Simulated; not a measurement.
Single-point calculation, with input and output: Al24HO35 (charge −1) (part 3 of 3)

The same run, continued: Al24HO35 (defect cell, 60 atoms in the cell, total charge −1); DFT PBE, scalar-relativistic, plane waves, PAW, spin-polarised; cutoff 420 eV, 2×2×1 k-mesh, Gaussian smearing of 0.05 eV, collinear spins. The structure derives from a Materials Project entry.

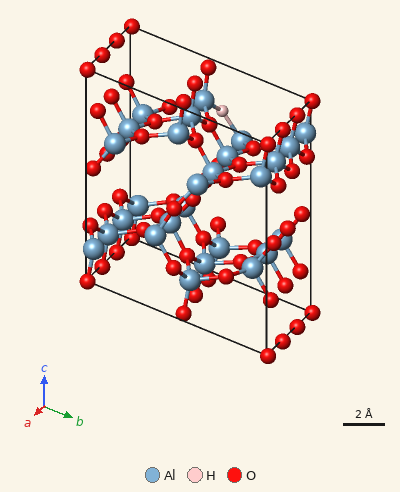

The structure as given in the input (ball-and-stick view of the cell of the calculation, seen slightly off an axis).

**Output, continued**
```
  k-point 0 ↑: bands = ["-16.1158", "-15.8679", "-15.5826", "-15.5723", "-15.5622", "-15.5526", "-15.4490", "-15.4332", "-15.4099", "-15.3936", "-15.3356", "-15.2825", "-15.1552", "-15.1314", "-15.1232", "-15.0180", "-15.0068", "-14.9954", "-14.9485", "-14.9312", "-14.8315", "-14.7732", "-14.6510", "-13.6229", "-13.5309", "-13.5159", "-13.4888", "-13.4544", "-13.4217", "-13.4172", "-13.4114", "-13.3893", "-13.3188", "-13.2847", "-13.2689", "-3.8743", "-3.5988", "-3.5915", "-3.4827", "-3.4621",
      "-3.4311", "-3.3268", "-3.2044", "-3.1499", "-3.1099", "-3.0443", "-3.0319", "-2.9906", "-2.8912", "-2.8215", "-2.7942", "-2.7180", "-2.5774", "-2.4456", "-2.2651", "-2.2408", "-2.2179", "-2.0841", "-2.0206", "-1.9280", "-1.7814", "-1.7690", "-1.6120", "-1.5699", "-1.4967", "-1.4391", "-1.4267", "-1.3647", "-1.1401", "-1.1240", "-1.1069", "-1.0870", "-1.0497", "-1.0228", "-0.9753", "-0.9219", "-0.9164", "-0.8634", "-0.8483", "-0.7960",
      "-0.7392", "-0.7243", "-0.6905", "-0.6828", "-0.6594", "-0.6303", "-0.6243", "-0.5653", "-0.5380", "-0.5296", "-0.4446", "-0.4028", "-0.3432", "-0.2891", "-0.1455", "-0.0300", "-0.0053", "0.1512", "0.1744", "0.2232", "0.2818", "0.3314", "0.4325", "0.4542", "0.5158", "0.5940", "0.6318", "0.6602", "0.6945", "0.7050", "0.7550", "0.7704", "0.8553", "0.9047", "0.9436", "0.9812", "1.2317", "1.5310", "1.5621", "1.5703",
      "1.6415", "1.6671", "1.6903", "1.6989", "1.7491", "1.7532", "1.9533", "1.9897", "2.0084", "2.0359", "2.0901", "2.1561", "2.1643", "2.1942", "2.2536", "2.2652", "2.3863", "2.6177", "2.6805", "2.6918", "2.8002", "6.0154", "6.4423", "7.8310", "7.9868", "8.5676", "8.6555", "8.8632", "8.8730", "9.0856", "9.1263", "9.2283", "9.3918", "9.4924", "9.5103", "9.6462", "9.6901", "9.7506", "9.8838", "9.9375",
      "10.0756", "10.1764", "10.3273", "10.4091", "10.5897", "10.6753", "10.7067", "10.7409", "10.8961", "11.0116", "11.0748", "11.1134", "11.1730", "11.2157", "11.2671", "11.2974", "11.3832", "11.4110", "11.5710", "11.6096", "11.7496", "11.8114", "11.9472", "11.9656", "11.9821", "12.2914", "12.3413", "12.5197", "12.5736", "12.7666", "12.8693", "12.9264", "13.0142", "13.1900", "13.2975", "13.3587", "13.3935", "13.4239", "13.4930", "13.5075",
      "13.5765", "13.6541", "13.6966"]
  k-point 1 ↑: bands = ["-15.9741", "-15.9499", "-15.8009", "-15.6429", "-15.5947", "-15.5857", "-15.3874", "-15.3826", "-15.3496", "-15.3120", "-15.2252", "-15.1941", "-15.1486", "-15.1337", "-15.1159", "-15.0734", "-15.0442", "-14.9816", "-14.9735", "-14.9210", "-14.8501", "-14.8250", "-14.6591", "-13.6025", "-13.5332", "-13.5249", "-13.4886", "-13.4612", "-13.4280", "-13.4227", "-13.4032", "-13.3913", "-13.3166", "-13.2844", "-13.2669", "-3.6462", "-3.5938", "-3.5584", "-3.5158", "-3.4802",
      "-3.4146", "-3.3551", "-3.3265", "-3.2907", "-3.2211", "-3.0791", "-3.0585", "-3.0124", "-2.9181", "-2.8270", "-2.6667", "-2.6114", "-2.5435", "-2.4332", "-2.3646", "-2.3454", "-2.1468", "-2.0865", "-1.9014", "-1.8399", "-1.7037", "-1.5991", "-1.5768", "-1.5200", "-1.5122", "-1.4239", "-1.3772", "-1.2946", "-1.2799", "-1.2262", "-1.2158", "-1.1282", "-1.1128", "-1.1026", "-1.0790", "-1.0778", "-1.0104", "-0.9857", "-0.8997", "-0.7375",
      "-0.7167", "-0.7027", "-0.6741", "-0.6426", "-0.6198", "-0.5617", "-0.5359", "-0.5141", "-0.4757", "-0.4634", "-0.4088", "-0.3764", "-0.3708", "-0.2628", "-0.2450", "-0.1688", "-0.0646", "0.0746", "0.3583", "0.3802", "0.4015", "0.4482", "0.4882", "0.5005", "0.5818", "0.6116", "0.6309", "0.6415", "0.6646", "0.6900", "0.7019", "0.7503", "0.8042", "0.8443", "0.8856", "0.9580", "1.0315", "1.5776", "1.6109", "1.6411",
      "1.6642", "1.6834", "1.7179", "1.7712", "1.7727", "1.8029", "1.8483", "1.9701", "1.9964", "2.0518", "2.0760", "2.0931", "2.1361", "2.1664", "2.1825", "2.2811", "2.3187", "2.6248", "2.6827", "2.6850", "2.7971", "6.1455", "6.9895", "7.3463", "7.7346", "8.2459", "8.7489", "8.8635", "9.0195", "9.1302", "9.1441", "9.1611", "9.4641", "9.5658", "9.6256", "9.7584", "9.8871", "9.9010", "9.9420", "9.9838",
      "10.0743", "10.2982", "10.3371", "10.4374", "10.4963", "10.5900", "10.6690", "10.7899", "10.8547", "10.8927", "10.9691", "11.0552", "11.0882", "11.1061", "11.1483", "11.2202", "11.3724", "11.4011", "11.5201", "11.5455", "11.6229", "11.6655", "11.8524", "11.9388", "12.0480", "12.2350", "12.5944", "12.6212", "12.6646", "12.7177", "12.7968", "12.9420", "12.9565", "13.1388", "13.1647", "13.2276", "13.3098", "13.3158", "13.4728", "13.5266",
      "13.5905", "13.6324", "13.6884"]
  k-point 2 ↑: bands = ["-15.9715", "-15.9363", "-15.7798", "-15.6567", "-15.6145", "-15.6068", "-15.4125", "-15.3504", "-15.3369", "-15.2759", "-15.2148", "-15.2063", "-15.1814", "-15.1648", "-15.1426", "-15.0783", "-15.0401", "-14.9840", "-14.9596", "-14.9301", "-14.8436", "-14.7775", "-14.6562", "-13.5910", "-13.5570", "-13.5050", "-13.4979", "-13.4747", "-13.4373", "-13.4128", "-13.4063", "-13.3716", "-13.3352", "-13.2848", "-13.2515", "-3.7010", "-3.6790", "-3.6580", "-3.6275", "-3.5878",
      "-3.5755", "-3.3871", "-3.3104", "-3.2449", "-3.1128", "-3.0764", "-3.0641", "-3.0236", "-2.9607", "-2.8389", "-2.6668", "-2.4796", "-2.3804", "-2.2541", "-2.0692", "-1.9964", "-1.9367", "-1.8922", "-1.7581", "-1.6828", "-1.6356", "-1.5963", "-1.5599", "-1.5436", "-1.5230", "-1.5057", "-1.4918", "-1.4476", "-1.3547", "-1.3364", "-1.2463", "-1.2337", "-1.1942", "-1.1671", "-1.1171", "-1.1053", "-1.0346", "-1.0141", "-0.9888", "-0.9792",
      "-0.9138", "-0.8225", "-0.7217", "-0.6494", "-0.6106", "-0.6021", "-0.5388", "-0.5043", "-0.4883", "-0.4355", "-0.3999", "-0.3798", "-0.3307", "-0.2785", "-0.2199", "-0.1084", "0.1568", "0.2275", "0.3357", "0.3611", "0.3829", "0.3920", "0.4260", "0.4603", "0.4819", "0.5236", "0.5672", "0.5805", "0.6171", "0.6751", "0.6952", "0.7926", "0.7967", "0.8462", "0.8761", "1.0738", "1.1615", "1.3629", "1.4681", "1.4890",
      "1.5060", "1.7276", "1.8228", "1.9112", "1.9754", "2.0129", "2.0365", "2.0504", "2.1317", "2.1843", "2.2108", "2.2229", "2.2510", "2.2733", "2.2851", "2.3222", "2.3242", "2.3445", "2.3812", "2.4084", "2.4528", "5.9482", "7.2054", "7.4057", "8.1031", "8.4372", "8.6703", "8.7595", "8.9272", "9.0840", "9.2736", "9.4465", "9.5351", "9.6614", "9.6870", "9.7076", "9.7541", "9.8528", "9.8748", "9.8828",
      "9.9817", "10.1132", "10.2201", "10.4385", "10.4754", "10.6110", "10.6402", "10.7212", "10.7865", "10.8638", "10.9486", "11.0264", "11.0580", "11.1297", "11.1380", "11.2897", "11.3104", "11.3762", "11.4798", "11.5336", "11.6592", "11.7905", "12.0859", "12.2053", "12.3006", "12.4229", "12.4891", "12.5507", "12.6123", "12.7485", "12.8215", "12.8357", "12.9586", "13.0376", "13.1239", "13.2302", "13.3268", "13.3763", "13.4111", "13.4652",
      "13.4913", "13.5543", "13.6611"]
  k-point 3 ↓: bands = ["-15.9127", "-15.9029", "-15.7393", "-15.7353", "-15.7162", "-15.6511", "-15.5081", "-15.2908", "-15.2345", "-15.2153", "-15.2104", "-15.2002", "-15.1735", "-15.1594", "-15.0772", "-15.0564", "-15.0066", "-14.9988", "-14.9936", "-14.9337", "-14.8593", "-14.7913", "-14.6476", "-13.5779", "-13.5563", "-13.5065", "-13.4938", "-13.4721", "-13.4367", "-13.4146", "-13.4085", "-13.3704", "-13.3316", "-13.2792", "-13.2432", "-3.9101", "-3.8894", "-3.6065", "-3.5671", "-3.5159",
      "-3.4927", "-3.3105", "-3.2648", "-3.2096", "-3.1692", "-3.1119", "-3.0103", "-2.9653", "-2.8115", "-2.6671", "-2.5429", "-2.3617", "-2.2017", "-2.1702", "-2.0088", "-1.9720", "-1.9467", "-1.9355", "-1.9196", "-1.8919", "-1.8473", "-1.7061", "-1.6830", "-1.6515", "-1.6338", "-1.5574", "-1.4724", "-1.4155", "-1.4035", "-1.2679", "-1.2325", "-1.1531", "-1.1452", "-1.0768", "-1.0529", "-1.0194", "-1.0004", "-0.9749", "-0.9557", "-0.9066",
      "-0.8689", "-0.8343", "-0.7432", "-0.6897", "-0.6723", "-0.6156", "-0.5894", "-0.5112", "-0.4885", "-0.4511", "-0.4267", "-0.3759", "-0.3332", "-0.2409", "-0.1964", "-0.1011", "0.0669", "0.1908", "0.2071", "0.2812", "0.3735", "0.4047", "0.5033", "0.5129", "0.5626", "0.5818", "0.6136", "0.6377", "0.6613", "0.6801", "0.7582", "0.7941", "0.8301", "0.9167", "0.9476", "1.0010", "1.1546", "1.4446", "1.4830", "1.5485",
      "1.6404", "1.7771", "1.7939", "1.8800", "1.9375", "1.9977", "2.0232", "2.0617", "2.0987", "2.1417", "2.1636", "2.1949", "2.2248", "2.2601", "2.2828", "2.2968", "2.3329", "2.3399", "2.3872", "2.4539", "2.4925", "6.4928", "7.5128", "7.6466", "7.9810", "8.3557", "8.5201", "8.6277", "8.6559", "9.0447", "9.2431", "9.4714", "9.7462", "9.7982", "9.8428", "9.8561", "9.9027", "9.9560", "9.9935", "10.0326",
      "10.0748", "10.1134", "10.2826", "10.3126", "10.3316", "10.4885", "10.6878", "10.7566", "10.8310", "10.8897", "10.9508", "11.0087", "11.0818", "11.1812", "11.1953", "11.2504", "11.2893", "11.4999", "11.5134", "11.6587", "11.7084", "11.7656", "11.8359", "12.0062", "12.1173", "12.2993", "12.4339", "12.4604", "12.5614", "12.5863", "12.7337", "12.8941", "12.9171", "12.9665", "13.0757", "13.1603", "13.2761", "13.3889", "13.5205", "13.5819",
      "13.6765", "13.7121", "13.7822"]
--- Löwdin populations: 60 sites ---
  site symbol       q [e]    m [muB]
     0     Al      1.8831     0.1041
     1     Al      1.6443    -0.0001
     2     Al      1.6428     0.0002
     3     Al      1.6300     0.0006
     4     Al      1.6332     0.0033
     5     Al      1.6382     0.0018
     6     Al      1.6420     0.0029
     7     Al      1.6364     0.0014
     8     Al      1.6357     0.0009
     9     Al      1.6371     0.0012
    10     Al      1.6399     0.0005
    11     Al      1.6364     0.0016
    12     Al      1.6390     0.0017
    13     Al      1.6591     0.0024
    14     Al      1.9915     0.1766
    15     Al      1.6358    -0.0005
    16     Al      1.6368    -0.0011
    17     Al      1.8140     0.0679
    18     Al      1.6373     0.0008
    19     Al      1.6455     0.0034
    20     Al      1.6373     0.0006
    21     Al      1.6375     0.0009
    22     Al      1.6373     0.0014
    23     Al      1.6498     0.0015
    24      H      1.2275     0.0119
    25      O      6.8500    -0.0004
    26      O      6.8507     0.0006
    27      O      6.8619     0.0080
    28      O      6.8645     0.0209
    29      O      6.8531     0.0004
    30      O      6.8903     0.0003
    31      O      6.8900     0.0003
    32      O      6.8724     0.0032
    33      O      6.8915    -0.0001
    34      O      6.8900    -0.0001
    35      O      6.8843     0.0044
    36      O      6.8522     0.0002
    37      O      6.8510     0.0005
    38      O      6.8511     0.0004
    39      O      6.8502     0.0004
    40      O      6.8511     0.0001
    41      O      6.8521     0.0001
    42      O      6.8546     0.0281
    43      O      6.8520    -0.0003
    44      O      6.8393     0.0057
    45      O      6.8407    -0.0004
    46      O      6.8504    -0.0005
    47      O      6.8495     0.0034
    48      O      6.8475    -0.0000
    49      O      6.8514     0.0004
    50      O      6.8511     0.0003
    51      O      6.8515     0.0005
    52      O      6.8511    -0.0002
    53      O      6.8509     0.0004
    54      O      6.8822     0.0095
    55      O      6.8900     0.0001
    56      O      6.8901     0.0001
    57      O      6.8909    -0.0001
    58      O      6.8899     0.0018
    59      O      6.8917     0.0001
  spilling = 0.008528 (of n_electrons = 284.000000)
--- Bader charges: 60 sites ---
  site symbol  charge [e]  shift [e]    m [muB]
     0     Al      2.3131     0.0018     0.0581
     1     Al      2.5220     0.0022    -0.0004
     2     Al      2.5247     0.0021    -0.0001
     3     Al      2.5262     0.0021     0.0000
     4     Al      2.5251     0.0021    -0.0003
     5     Al      2.5245     0.0023     0.0004
     6     Al      2.5219     0.0022     0.0007
     7     Al      2.5234     0.0022     0.0005
     8     Al      2.5238     0.0022     0.0003
     9     Al      2.5241     0.0023     0.0004
    10     Al      2.5222     0.0022     0.0000
    11     Al      2.5242     0.0023     0.0006
    12     Al      2.5234     0.0023     0.0006
    13     Al      2.5205     0.0025    -0.0001
    14     Al      1.8840     0.0026     0.1815
    15     Al      2.5251     0.0022    -0.0001
    16     Al      2.5251     0.0022    -0.0002
    17     Al      2.4255     0.0021     0.0272
    18     Al      2.5238     0.0023     0.0003
    19     Al      2.5231     0.0023     0.0010
    20     Al      2.5237     0.0023     0.0001
    21     Al      2.5238     0.0022     0.0003
    22     Al      2.5236     0.0023     0.0004
    23     Al      2.5186     0.0021     0.0001
    24      H     -0.9195     0.0003     0.0873
    25      O     -1.7176     0.0011    -0.0013
    26      O     -1.7189     0.0011     0.0006
    27      O     -1.7341     0.0014     0.0116
    28      O     -1.7564     0.0014     0.0295
    29      O     -1.7163     0.0011     0.0008
    30      O     -1.6736     0.0023     0.0002
    31      O     -1.6762     0.0023    -0.0004
    32      O     -1.6746     0.0022     0.0057
    33      O     -1.6707     0.0023     0.0004
    34      O     -1.6731     0.0022    -0.0005
    35      O     -1.6720     0.0024     0.0090
    36      O     -1.7176     0.0011     0.0005
    37      O     -1.7199     0.0011     0.0022
    38      O     -1.7200     0.0011     0.0012
    39      O     -1.7171     0.0011     0.0015
    40      O     -1.7197     0.0011     0.0008
    41      O     -1.7177     0.0011     0.0006
    42      O     -1.7502     0.0012     0.0396
    43      O     -1.7192     0.0011    -0.0013
    44      O     -1.7274     0.0011     0.0096
    45      O     -1.7117     0.0010     0.0016
    46      O     -1.7155     0.0011    -0.0015
    47      O     -1.7197     0.0011     0.0076
    48      O     -1.7182     0.0011     0.0010
    49      O     -1.7194     0.0011     0.0015
    50      O     -1.7190     0.0011     0.0008
    51      O     -1.7194     0.0011     0.0016
    52      O     -1.7196     0.0011    -0.0004
    53      O     -1.7189     0.0011     0.0015
    54      O     -1.6737     0.0022     0.0149
    55      O     -1.6732     0.0023    -0.0001
    56      O     -1.6724     0.0021     0.0000
    57      O     -1.6718     0.0022     0.0002
    58      O     -1.6776     0.0022     0.0015
    59      O     -1.6736     0.0023     0.0009
  estimated error of the sums over rays = 5.0e-4 e
```

**Summary**

- outcome: converged
- electrons treated: 284
- free energy: −32849.6895 eV
- Fermi energy: 6.591 eV
- gap on the k-point mesh: none (metallic)
- net moment of the cell: 0.50 μB
- integrated absolute moment: 0.57 μB
- largest force (length of the vector): 1.184 eV/Å
- hardware: 4 threads of Arm Neoverse V1, 24 GiB of memory available, shared host
- wall time: 4.6 min (CPU time 18 min)
- peak memory: 3.4 GiB

The k-point mesh is coarse for a cell of this size, so the results may not be converged.
